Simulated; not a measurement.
**Si$_{16}$O: one change and its effect**

System: Si$_{16}$O (defect cell, 17 atoms in the cell, total charge +1).
Method of the first run: DFT PBE, scalar-relativistic, plane waves, PAW, spin-polarised.

The structure derives from a Materials Project entry. Text and figures count atoms from 1; the logs count them from 0 in places.

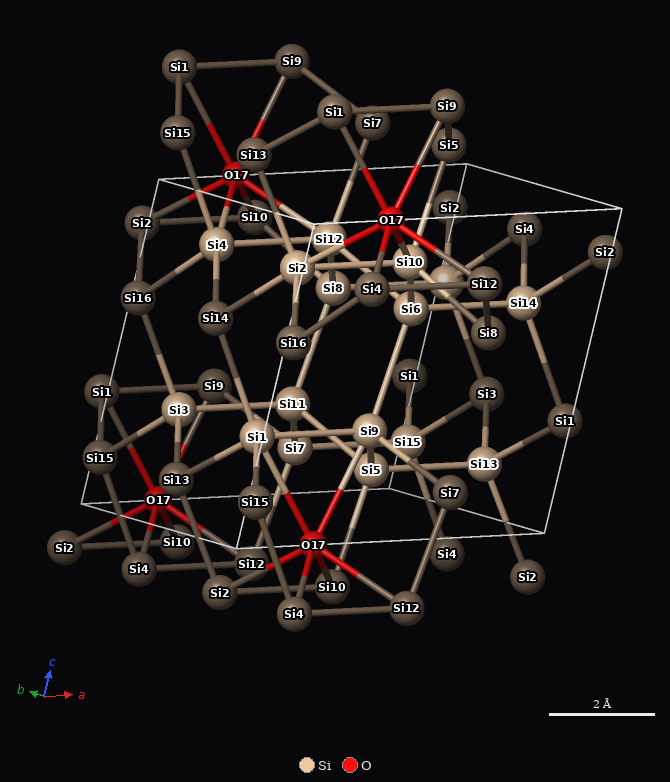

Figure 1. The structure as given in the input (ball-and-stick view of the cell of the calculation, seen slightly off an axis; neighbours outside the cell are drawn fainter; atoms are numbered from 1 in the order of the input). Near neighbours in the crystal (not all of them lie inside the picture): Si has 1 O at 2.43 Å and 4 Si at 2.33 to 2.46 Å; Si has 4 Si at 2.32 to 2.46 Å; O has 6 Si at 2.43 Å.

**Input file, the first run**
```yaml
crystal:
  lattice:
    - [0.0, 0.0, 6.3650227274]
    - [7.7025612697, 1.0e-10, 0.0]
    - [-3.8512806349, 6.6706137337, 0.0]
  atoms:
    - { symbol: Si, position: [0.0672189118, 0.1601642957, 0.3203285913], spin: 0.077 }
    - { symbol: Si, position: [0.0672189118, 0.1601642957, 0.8398357043], spin: 0.077 }
    - { symbol: Si, position: [0.0654731855, 0.6666666667, 0.3333333333] }
    - { symbol: Si, position: [0.0672189118, 0.6796714087, 0.8398357043], spin: 0.077 }
    - { symbol: Si, position: [0.5665349927, 0.3390366818, 0.1695183409], spin: 0.077 }
    - { symbol: Si, position: [0.5674268264, 0.3333333333, 0.6666666667] }
    - { symbol: Si, position: [0.5665349927, 0.8304816591, 0.1695183409], spin: 0.077 }
    - { symbol: Si, position: [0.5665349927, 0.8304816591, 0.6609633182], spin: 0.077 }
    - { symbol: Si, position: [0.4327810882, 0.1601642957, 0.3203285913], spin: 0.077 }
    - { symbol: Si, position: [0.4327810882, 0.1601642957, 0.8398357043], spin: 0.077 }
    - { symbol: Si, position: [0.4345268145, 0.6666666667, 0.3333333333] }
    - { symbol: Si, position: [0.4327810882, 0.6796714087, 0.8398357043], spin: 0.077 }
    - { symbol: Si, position: [0.9334650073, 0.3390366818, 0.1695183409], spin: 0.077 }
    - { symbol: Si, position: [0.9325731736, 0.3333333333, 0.6666666667] }
    - { symbol: Si, position: [0.9334650073, 0.8304816591, 0.1695183409], spin: 0.077 }
    - { symbol: Si, position: [0.9334650073, 0.8304816591, 0.6609633182], spin: 0.077 }
    - { symbol: O, position: [0.25, 0.0, 0.0], spin: 0.077 }
  host:
    lattice:
      - [3.8512806348, 0.0, 0.0]
      - [-1.9256403174, 3.3353068669, 0.0]
      - [0.0, 0.0, 6.3650227274]
    atoms:
      - { symbol: Si, position: [0.3333333333, 0.6666666667, 0.0629309403] }
      - { symbol: Si, position: [0.6666666667, 0.3333333333, 0.5629309403] }
      - { symbol: Si, position: [0.3333333333, 0.6666666667, 0.4370690597] }
      - { symbol: Si, position: [0.6666666667, 0.3333333333, 0.9370690597] }
total_charge: 1
basis:
  ecutwfc: 420
  xc_grid: 2
kpoints:
  mp_grid: { grid: [5, 4, 4], shift: [0.0, 0.0, 0.0] }
hamiltonian:
  xc: pbe
scf:
  occupations: { method: gaussian, width: 0.02 }
output:
  forces: true
  stress: false
  eigenvalues: true
  populations: true
  charged_corrections:
    defect_position: [0.25, 0.0, 0.0]
    epsilon: [[12.6179, 0.0, 0.0], [0.0, 12.6179, 0.0], [0.0, 0.0, 13.7065]]
  write_density: true
  write_potential: true
  elf: true
  volumetric_format: npy
magnetization:
  spin_polarized: true
relax:
  adjacent_minimum: "off"
  f_tol: 0.025
  max_steps: 45
```

Launched with:
```bash
dft run input.yaml --threads 4 --pin off --max-ram 8192MiB --backend cpu --events-out ev --progress --plain --runs-dir out
```

Hardware: 4 threads of Arm Neoverse V1, 24 GiB of memory available, shared host.

**Output, shortened to warnings, some set-up lines, iterations and results (the first run)**
```
WARN: the starting moments were not kept: the SCF closed with an absolute magnetisation of 1.1e-3 μB, where they sum to 1.001 μB in size (13 sites). That is at most 0.1 of that sum. Measured as dr2_m measures the in/out step, that magnetisation stands 1.9e-7 eV from none, at or under the dr2_threshold of 1.6e-5 eV: it is no larger than a step whose dr2_m would equal this threshold. The system may …
Basis set: ecut = 420 eV, 6375 PW (Γ), exchange–correlation on 90×108×108 points (8 copies of the dense FFT grid, shifted against one another)
Symmetry: 12 space group operations
k-points: 12 of 80 (time reversal used)
Initial density: superposition of atomic densities (chi_scale 0.1, normalization cell, long waves kept (reshape's long-wave potential 0.50 eV rms))
[...]
SCF iter   1: F=—  HF=-10748.049355 eV  |F-HF|=—  |Δ(HF+E_count)|=         —  Δρ=5.14e-2 (↑4.63e-2 ↓5.14e-2)  dr2=5.58e1  dr2_m=3.04e-2  M=0.524 μB ∫|m|=0.526 μB  β_m=0.30  …
SCF iter   2: F=—  HF=-10744.018335 eV  |F-HF|=—  |Δ(HF+E_count)|=    4.03e0  Δρ=2.77e-2 (↑2.63e-2 ↓2.77e-2)  dr2=8.49e0  dr2_m=7.47e-3  M=0.288 μB ∫|m|=0.295 μB  β_m=0.30  …
SCF iter   3: F=—  HF=-10743.027025 eV  |F-HF|=—  |Δ(HF+E_count)|=   9.91e-1  Δρ=1.40e-2 (↑1.38e-2 ↓1.40e-2)  dr2=3.25e0  dr2_m=2.65e-3  M=0.204 μB ∫|m|=0.214 μB  β_m=0.30  …
SCF iter   4: F=—  HF=-10742.390804 eV  |F-HF|=—  |Δ(HF+E_count)|=   6.36e-1  Δρ=5.36e-3 (↑5.33e-3 ↓5.36e-3)  dr2=4.70e-1  dr2_m=1.30e-3  M=0.206 μB ∫|m|=0.214 μB  β_m=0.30  …
SCF iter   5: F=—  HF=-10742.356661 eV  |F-HF|=—  |Δ(HF+E_count)|=   3.41e-2  Δρ=2.07e-3 (↑2.07e-3 ↓2.00e-3)  dr2=6.19e-2  dr2_m=9.79e-4  M=0.247 μB ∫|m|=0.250 μB  β_m=0.30  …
[... 36 lines ...]
SCF iter   8: F=-10742.397555 eV  HF=-10742.397555 eV  |F-HF|=1.67e-10  |Δ(HF+E_count)|=   2.13e-9  Δρ=3.00e-7 (↑3.00e-7 ↓2.62e-7)  dr2=1.24e-10  dr2_m=2.23e-10  M=-0.000 μB …
SCF iter   9: F=-10742.397555 eV  HF=-10742.397555 eV  |F-HF|=6.37e-11  |Δ(HF+E_count)|=  3.95e-10  Δρ=2.03e-7 (↑1.89e-7 ↓2.03e-7)  dr2=8.16e-12  dr2_m=1.14e-10  M=-0.000 μB …
SCF iter  10: F=-10742.397555 eV  HF=-10742.397555 eV  |F-HF|=1.82e-11  |Δ(HF+E_count)|=  2.31e-10  Δρ=1.14e-7 (↑1.14e-7 ↓8.41e-8)  dr2=1.10e-11  dr2_m=2.82e-11  M=-0.000 μB …
SCF 3 converged in 10 iterations: F = -10742.397555 eV  dr2 = 1.10e-11
relax step   3: F+E_penalty+E_count = -10742.39755468 eV  Δ(F+E_penalty+E_count) = -1.100e-3 eV  max|allowed force component| = 4.548e-3 eV/Å  Δτ_max = 0.0050 Å  (10 SCF …
SCF converged after 10 iterations
Magnetization: -0.0001 μB (34.5000 up, 34.5000 down)
Absolute magnetization: 0.0001 μB (∫|ρ↑−ρ↓|, with the PAW one-centre terms)
Spin contamination: 0.0000 ħ² per cell (⟨S²⟩ above its minimum at these occupations)
Per-site moments (μB) at R_I (Å): [(-1.1777162598889547e-6, 0.9675574307641474), (-1.177716259874593e-6, 0.9675574307641474), (-6.033351934702849e-8, 0.9626058131339621), (-1.1777162599373537e-6, 0.9675574307641474), (-4.1708123263593004e-7, 0.9626058131339631), (-3.604342622668725e-6, …
Free energy (F): -10742.397555 eV
Harris-Foulkes:  -10742.397555 eV  (|F-HF|=1.82e-11)
Internal energy: -10742.396180 eV  (E = F + TS)
E sigma→0 (E₀):  -10742.396867 eV
Entropy (-TS):   -0.001375 eV (-0.081 meV/atom)
Fermi energy:    5.579081 eV
--- Per-component energies (eV) ---
  E_band       = 60.939748
  E_kinetic    = 799.412716
  E_local      = -1028.851725  (includes V_loc(G=0)·N_el)
  E_nonlocal   = 458.464993
  E_hartree    = 364.724500
  E_xc         = -944.460157
  E_vxc        = -825.885829  (∫ρ·V_xc dr)
  E_paw        = -8358.867803  (= ΣΔE_a)
  E_vpaw       = -71.651743  (= ΣTr[D̂ρ^β])
  E_aug_tail   = 0.002395  (compensation charges beyond the density's cutoff)
  E_ewald      = -2032.821100
  E_smearing   = -0.001375  (= −TS)
  E_closure    = -0.000000  (closes the sum)
  E_deformation_potential = 12.614086  (in the stress; not in F)
  Σ components = -10742.397555   (vs F -10742.397555, Δ=0.00e0)
--- Forces (eV/Å), atoms counted from 1 ---
  atom   1  Si    -0.00000000     0.00075269     0.00422973
  atom   2  Si     0.00065185    -0.00037634     0.00422973
  atom   3  Si    -0.00000000    -0.00000000     0.00242483
  atom   4  Si    -0.00065185    -0.00037634     0.00422973
  atom   5  Si     0.00049414     0.00028529     0.00454778
  atom   6  Si     0.00000000     0.00000000     0.00060888
  atom   7  Si    -0.00049414     0.00028529     0.00454778
  atom   8  Si     0.00000000    -0.00057059     0.00454778
  atom   9  Si    -0.00000000     0.00075269    -0.00422973
  atom  10  Si     0.00065185    -0.00037634    -0.00422973
  atom  11  Si    -0.00000000    -0.00000000    -0.00242483
[...]
```

The input of the second run differs as follows (lines with − go, lines with + come):
```diff
-total_charge: 1
+total_charge: -1
```

How does the second run compare with the first run?

The total energies belong to different systems, so their difference says nothing on which is more stable or more accurate. A charged cell is computed with a uniform neutralising background, so its energy and pressure depend on the cell and aren't those of a real crystal. The SCF takes 33 iterations over all geometry steps against 40.

**Output, shortened to warnings, some set-up lines, iterations and results (the second run)**
```
WARN: the starting moments were not kept: the SCF closed with an absolute magnetisation of 2.7e-3 μB, where they sum to 1.001 μB in size (13 sites). That is at most 0.1 of that sum. Measured as dr2_m measures the in/out step, that magnetisation stands 4.4e-7 eV from none, at or under the dr2_threshold of 1.6e-5 eV: it is no larger than a step whose dr2_m would equal this threshold. The system may …
Basis set: ecut = 420 eV, 6375 PW (Γ), exchange–correlation on 90×108×108 points (8 copies of the dense FFT grid, shifted against one another)
Symmetry: 12 space group operations
k-points: 12 of 80 (time reversal used)
Initial density: superposition of atomic densities (chi_scale 0.1, normalization cell, long waves kept (reshape's long-wave potential 0.50 eV rms))
[...]
SCF iter   1: F=—  HF=-10741.579500 eV  |F-HF|=—  |Δ(HF+E_count)|=         —  Δρ=7.07e-2 (↑7.02e-2 ↓7.07e-2)  dr2=1.32e2  dr2_m=4.69e-3  M=0.482 μB ∫|m|=0.483 μB  β_m=0.30  …
SCF iter   2: F=—  HF=-10733.207339 eV  |F-HF|=—  |Δ(HF+E_count)|=    8.37e0  Δρ=3.32e-2 (↑3.25e-2 ↓3.32e-2)  dr2=1.21e1  dr2_m=5.59e-3  M=0.216 μB ∫|m|=0.237 μB  β_m=0.30  …
SCF iter   3: F=—  HF=-10731.288302 eV  |F-HF|=—  |Δ(HF+E_count)|=    1.92e0  Δρ=1.60e-2 (↑1.55e-2 ↓1.60e-2)  dr2=3.20e0  dr2_m=3.41e-3  M=0.149 μB ∫|m|=0.169 μB  β_m=0.30  …
SCF iter   4: F=—  HF=-10730.853956 eV  |F-HF|=—  |Δ(HF+E_count)|=   4.34e-1  Δρ=1.19e-2 (↑1.14e-2 ↓1.19e-2)  dr2=2.12e0  dr2_m=1.60e-3  M=0.166 μB ∫|m|=0.180 μB  β_m=0.30  …
SCF iter   5: F=—  HF=-10730.671387 eV  |F-HF|=—  |Δ(HF+E_count)|=   1.83e-1  Δρ=5.78e-3 (↑5.30e-3 ↓5.78e-3)  dr2=5.35e-1  dr2_m=9.52e-4  M=0.141 μB ∫|m|=0.155 μB  β_m=0.30  …
[... 31 lines ...]
relax step   3: F+E_penalty+E_count = -10730.64468415 eV  Δ(F+E_penalty+E_count) = -2.502e-3 eV  max|allowed force component| = 4.446e-3 eV/Å  Δτ_max = 0.0067 Å  (11 SCF …
SCF iter   1: F=—  HF=-10730.644684 eV  |F-HF|=—  |Δ(HF+E_count)|=         —  Δρ=8.79e-8 (↑6.68e-8 ↓8.79e-8)  dr2=9.92e-11  dr2_m=1.81e-12  M=0.000 μB ∫|m|=0.000 μB  β_m=0.30 …
SCF iter   2: F=-10730.644684 eV  HF=-10730.644684 eV  |F-HF|=5.64e-11  |Δ(HF+E_count)|=  2.55e-11  Δρ=5.59e-8 (↑5.59e-8 ↓4.96e-8)  dr2=5.17e-11  dr2_m=1.75e-12  M=0.000 μB …
SCF 4 converged in 2 iterations: F = -10730.644684 eV  dr2 = 5.17e-11
relax step   4: F+E_penalty+E_count = -10730.64468415 eV  Δ(F+E_penalty+E_count) = -2.547e-11 eV  max|allowed force component| = 4.447e-3 eV/Å  Δτ_max = 0.0000 Å  (2 SCF …
SCF converged after 2 iterations
Magnetization: 0.0001 μB (35.5001 up, 35.4999 down)
Absolute magnetization: 0.0001 μB (∫|ρ↑−ρ↓|, with the PAW one-centre terms)
Spin contamination: 0.0000 ħ² per cell (⟨S²⟩ above its minimum at these occupations)
Per-site moments (μB) at R_I (Å): [(3.5504972670921293e-6, 0.9612581657816205), (3.5504972671253233e-6, 0.9612581657816205), (3.321737663644522e-7, 0.9695035035640869), (3.550497267092121e-6, 0.9612581657816205), (1.7387668682175516e-6, 0.9695035035640875), (6.806601831322141e-6, …
Free energy (F): -10730.644684 eV
Harris-Foulkes:  -10730.644684 eV  (|F-HF|=5.64e-11)
Internal energy: -10730.642540 eV  (E = F + TS)
E sigma→0 (E₀):  -10730.643612 eV
Entropy (-TS):   -0.002144 eV (-0.126 meV/atom)
Fermi energy:    6.196499 eV
--- Per-component energies (eV) ---
  E_band       = 75.911158
  E_kinetic    = 827.557326
  E_local      = -1031.736792  (includes V_loc(G=0)·N_el)
  E_nonlocal   = 465.457831
  E_hartree    = 370.364197
  E_xc         = -964.823634
  E_vxc        = -852.408218  (∫ρ·V_xc dr)
  E_paw        = -8361.161871  (= ΣΔE_a)
  E_vpaw       = -73.689922  (= ΣTr[D̂ρ^β])
  E_aug_tail   = 0.002432  (compensation charges beyond the density's cutoff)
  E_ewald      = -2036.302029
  E_smearing   = -0.002144  (= −TS)
  E_closure    = 0.000000  (closes the sum)
  E_deformation_potential = -12.614086  (in the stress; not in F)
  Σ components = -10730.644684   (vs F -10730.644684, Δ=0.00e0)
--- Forces (eV/Å), atoms counted from 1 ---
  atom   1  Si    -0.00000000     0.00105542     0.00307330
  atom   2  Si     0.00091402    -0.00052771     0.00307330
  atom   3  Si    -0.00000000    -0.00000000     0.00444687
  atom   4  Si    -0.00091402    -0.00052771     0.00307330
  atom   5  Si    -0.00269406    -0.00155542    -0.00026302
  atom   6  Si     0.00000000     0.00000000     0.00024721
  atom   7  Si     0.00269406    -0.00155542    -0.00026302
  atom   8  Si    -0.00000000     0.00311083    -0.00026302
  atom   9  Si    -0.00000000     0.00105542    -0.00307330
  atom  10  Si     0.00091402    -0.00052771    -0.00307330
  atom  11  Si    -0.00000000    -0.00000000    -0.00444687
  atom  12  Si    -0.00091402    -0.00052771    -0.00307330
[...]
```

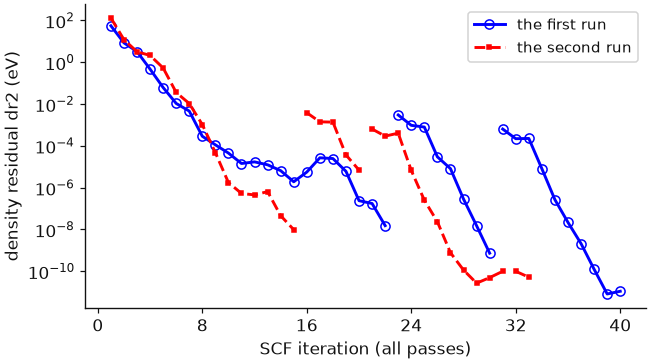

Figure 2. Convergence of the two runs: density residual dr2 against the SCF iteration. A break in a curve parts two SCF passes. The first run takes 40 iterations in all, and the second run takes 33.

**The two runs side by side**

| quantity | the first run | the second run |
| --- | --- | --- |
| outcome | converged | converged |
| free energy per atom (eV) | −631.9057 | −631.2144 |
| gap on the mesh (eV) | 0.00 | 0.00 |
| net moment of the cell (μB) | 0.00 | 0.00 |
| absolute moment of the cell (μB) | 0.00 | 0.00 |
| largest force (eV/Å) | 0.005 | 0.004 |
| SCF iterations | 40 | 33 |
| irreducible k-points | 12 | 12 |
| wall time (shared host) | 83 s | 72 s |

For both runs: Warnings: starting moments were lost or changed.
